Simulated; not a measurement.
# Mending a single-point calculation on Mn3AsN

System: Mn3AsN (Pm-3m, 5 atoms in the cell).
Method of the first run: DFT PBE, scalar-relativistic, plane waves, PAW.

The structure derives from a Materials Project entry. Text and figures count atoms from 1; the logs count them from 0 in places.

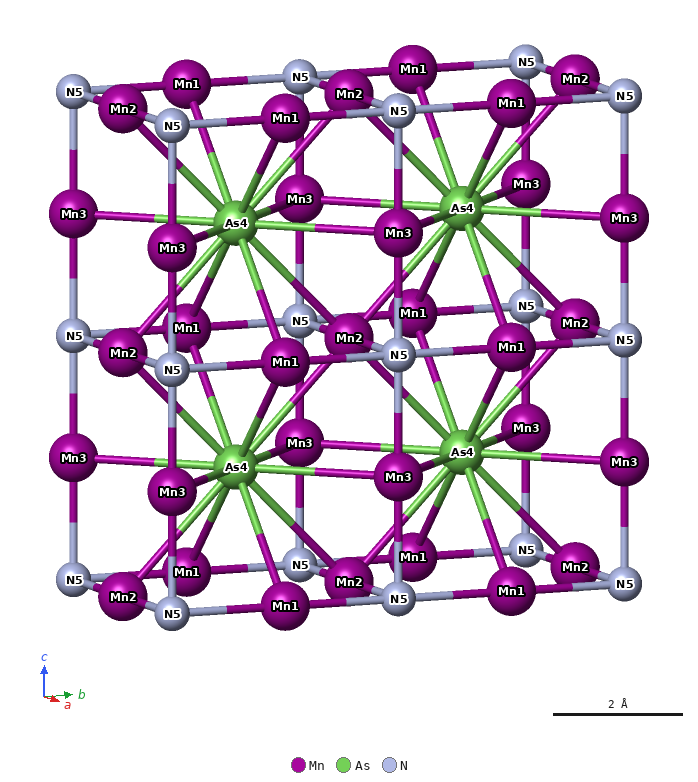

Fig. 1: The structure as given in the input (ball-and-stick view of the cell of the calculation, repeated 1 × 2 × 2, seen slightly off an axis; atoms are numbered from 1 in the order of the input).

### Input, the first run
```yaml
crystal:
  lattice:
    - [3.826193, 0.0, 0.0]
    - [0.0, 3.826193, 0.0]
    - [0.0, 0.0, 3.826193]
  atoms:
    - { symbol: Mn, position: [0.0, 0.5, 0.0], spin: 1.41 }
    - { symbol: Mn, position: [0.5, 0.0, 0.0], spin: 1.41 }
    - { symbol: Mn, position: [0.0, 0.0, 0.5], spin: 1.41 }
    - { symbol: As, position: [0.5, 0.5, 0.5] }
    - { symbol: "N", position: [0.0, 0.0, 0.0] }
basis:
  ecutwfc: high
  ecutrho_ratio: 10
kpoints:
  mp_grid: { grid: [4, 4, 3] }
hamiltonian:
  xc: pbe
scf:
  occupations: { method: gaussian, width: 0.1 }
  lower_state_search: "off"
  max_iter: 72
output:
  forces: true
  stress: true
  eigenvalues: true
  populations: true
magnetization:
  spin_polarized: true
```

Launched with:
```bash
dft run input.yaml --threads 1 --pin off --max-ram 1331MiB --backend cpu --events-out ev --progress --plain --runs-dir out
```

Hardware: 1 CPU thread, shared host.

### Output (the first run)
```
Error: YAML parse error: error: line 13 column 12: expected `<number> [<unit>]`, got `high`
  --> <input>:13:12
   |
11 |     - { symbol: "N", position: [0.0, 0.0, 0.0] }
12 | basis:
13 |   ecutwfc: high
   |            ^ expected `<number> [<unit>]`, got `high`
14 |   ecutrho_ratio: 10
15 | kpoints:
   |
```

### What should be changed in this input?

The program refused the input: “YAML parse error: error: line 13 column 12: expected `<number> [<unit>]`, got `high` --> <input>:13:12 | 11 | - { symbol: "N", position: [0.0, 0.0, 0.0] } 12 | basis: 13 | ecutwfc: high | ^ expected `<number> [<unit>]`, got `high` 14 | ecutrho_ratio: 10 15 | kpoints: |” The k-point mesh is coarse (a preliminary or cheap run), so energies and forces are approximate.

A run of the same system that converges differs from this input as follows (lines with − go, lines with + come):
```diff
-  ecutwfc: high
-  ecutrho_ratio: 10
+  ecutwfc: "10 Ha"
-  mp_grid: { grid: [4, 4, 3] }
+  mp_grid: { grid: [4, 4, 4] }
-  max_iter: 72
+  max_iter: 87
```

### Output, shortened to warnings, some set-up lines, iterations and results (the second run)
```
Warning: basis.ecutwfc = 272.11386245988 eV is below the records' recommended 420 eV, and the density's cutoff is lower with it unless basis.ecutrho_ratio is high enough to keep the records' density cutoff: compare with a run at a higher cutoff
Basis set: ecut = 272.11386245988 eV, 587 PW (Γ), exchange–correlation on 48×48×48 points (8 copies of the dense FFT grid, shifted against one another)
Symmetry: 48 space group operations
k-points: 10 of 64
Initial density: superposition of atomic densities (chi_scale 0.1, normalization cell, long waves kept (reshape's long-wave potential 0.01 eV rms))
[...]
SCF iter   1: F=—  HF=-16935.640430 eV  |F-HF|=—  |Δ(HF+E_count)|=         —  Δρ=5.86e-2 (↑5.86e-2 ↓4.97e-2)  dr2=7.34e0  dr2_m=1.71e-1  M=3.698 μB ∫|m|=3.980 μB  β_m=1.00  …
SCF iter   2: F=—  HF=-16934.936220 eV  |F-HF|=—  |Δ(HF+E_count)|=   7.04e-1  Δρ=2.63e-2 (↑2.63e-2 ↓1.99e-2)  dr2=1.60e0  dr2_m=3.08e-2  M=3.804 μB ∫|m|=4.174 μB  β_m=1.00  …
SCF iter   3: F=—  HF=-16934.629614 eV  |F-HF|=—  |Δ(HF+E_count)|=   3.07e-1  Δρ=1.31e-2 (↑1.31e-2 ↓1.16e-2)  dr2=4.67e-1  dr2_m=1.29e-2  M=3.969 μB ∫|m|=4.332 μB  β_m=1.00  …
SCF iter   4: F=—  HF=-16934.495601 eV  |F-HF|=—  |Δ(HF+E_count)|=   1.34e-1  Δρ=7.60e-3 (↑4.62e-3 ↓7.60e-3)  dr2=2.30e-2  dr2_m=9.19e-3  M=4.137 μB ∫|m|=4.489 μB  β_m=1.00  …
SCF iter   5: F=—  HF=-16934.510512 eV  |F-HF|=—  |Δ(HF+E_count)|=   1.49e-2  Δρ=4.04e-3 (↑2.39e-3 ↓4.04e-3)  dr2=8.80e-3  dr2_m=1.61e-3  M=4.186 μB ∫|m|=4.558 μB  β_m=1.00  …
[... 6 lines ...]
SCF iter  12: F=—  HF=-16934.561682 eV  |F-HF|=—  |Δ(HF+E_count)|=   2.88e-6  Δρ=2.39e-5 (↑2.31e-5 ↓2.39e-5)  dr2=2.69e-7  dr2_m=1.86e-7  M=4.277 μB ∫|m|=4.724 μB  β_m=0.92  …
SCF iter  13: F=—  HF=-16934.561682 eV  |F-HF|=—  |Δ(HF+E_count)|=   3.33e-7  Δρ=1.40e-5 (↑1.24e-5 ↓1.40e-5)  dr2=1.79e-7  dr2_m=3.91e-8  M=4.277 μB ∫|m|=4.724 μB  β_m=0.96  …
SCF iter  14: F=-16934.561682 eV  HF=-16934.561682 eV  |F-HF|=2.54e-8  |Δ(HF+E_count)|=   3.87e-8  Δρ=6.80e-6 (↑6.80e-6 ↓4.73e-6)  dr2=2.92e-8  dr2_m=1.01e-8  M=4.277 μB …
SCF iter  15: F=-16934.561682 eV  HF=-16934.561682 eV  |F-HF|=1.10e-9  |Δ(HF+E_count)|=   4.60e-9  Δρ=1.74e-6 (↑1.74e-6 ↓6.10e-7)  dr2=1.34e-9  dr2_m=2.20e-10  M=4.277 μB …
SCF 1 converged in 15 iterations: F = -16934.561682 eV  dr2 = 1.34e-9
SCF converged after 15 iterations
an eigenvalue changed by more than its tolerance at an iteration that met the thresholds in force, so the SCF went on 1 time: the last check found none over its tolerance
Magnetization: 4.2771 μB (34.6386 up, 30.3614 down)
Absolute magnetization: 4.7250 μB (∫|ρ↑−ρ↓|, with the PAW one-centre terms)
Spin contamination: 0.0875 ħ² per cell (⟨S²⟩ above its minimum at these occupations)
Per-site moments (μB) at R_I (Å): [(1.28905605548077, 0.78915230625), (1.2890560554807702, 0.78915230625), (1.289056055480769, 0.78915230625), (-0.07866000480385636, 1.1160298942767564), (-0.09643299314868443, 0.78915230625)]
Free energy (F): -16934.561682 eV
Harris-Foulkes:  -16934.561682 eV  (|F-HF|=1.10e-9)
Internal energy: -16934.535606 eV  (E = F + TS)
E sigma→0 (E₀):  -16934.548644 eV
Entropy (-TS):   -0.026076 eV (-5.215 meV/atom)
Fermi energy:    17.965792 eV
--- Per-component energies (eV) ---
  E_band       = -696.147449
  E_kinetic    = 1171.455878
  E_local      = -6645.476096  (includes V_loc(G=0)·N_el)
  E_nonlocal   = 121.760476
  E_hartree    = 2995.344676
  E_xc         = -485.001555
  E_vxc        = -598.713414  (∫ρ·V_xc dr)
  E_paw        = -5886.876893  (= ΣΔE_a)
  E_vpaw       = -735.867851  (= ΣTr[D̂ρ^β])
  E_aug_tail   = 0.001402  (compensation charges beyond the density's cutoff)
  E_ewald      = -8205.743492
  E_smearing   = -0.026076  (= −TS)
  E_closure    = 0.000000  (closes the sum)
  Σ components = -16934.561682   (vs F -16934.561682, Δ=0.00e0)
--- Forces (eV/Å), atoms counted from 1 ---
  atom   1  Mn     0.00000000     0.00000000     0.00000000
  atom   2  Mn     0.00000000    -0.00000000     0.00000000
  atom   3  Mn     0.00000000    -0.00000000     0.00000000
  atom   4  As     0.00000000    -0.00000000    -0.00000000
  atom   5  N     -0.00000000    -0.00000000    -0.00000000
  max |Σ_I F_I| component: 7.20e-29 eV/Å
--- Stress (GPa, compression-positive) ---
       -0.193950      -0.000000       0.000000
       -0.000000      -0.193950       0.000000
        0.000000       0.000000      -0.193950
  P = ⅓ Tr σ = -0.1940 GPa (-1.940 kbar)
--- Löwdin populations: 5 sites ---
  site symbol       q [e]    m [muB]
     0     Mn     14.5209     1.5188
     1     Mn     14.5209     1.5188
     2     Mn     14.5209     1.5188
     3     As     15.3656    -0.1508
     4      N      5.6721    -0.1091
  spilling = 0.006148 (of n_electrons = 65.000000)
```

### The two runs side by side

| quantity | the first run | the second run |
| --- | --- | --- |
| outcome | refused | converged |
| free energy per atom (eV) | – | −3386.9123 |
| gap on the mesh (eV) | – | 0.00 |
| net moment of the cell (μB) | – | 4.28 |
| absolute moment of the cell (μB) | – | 4.73 |
| pressure (GPa) | – | −0.19 |
| volume per atom (Å³) | – | 11.20 |
| largest force (eV/Å) | – | 0.000 |
| SCF iterations | – | 15 |
| irreducible k-points | – | 10 |
| plane waves at Γ | – | 587 |

Notes on the second run: Warnings of the run: the cutoff is below the recommended one.
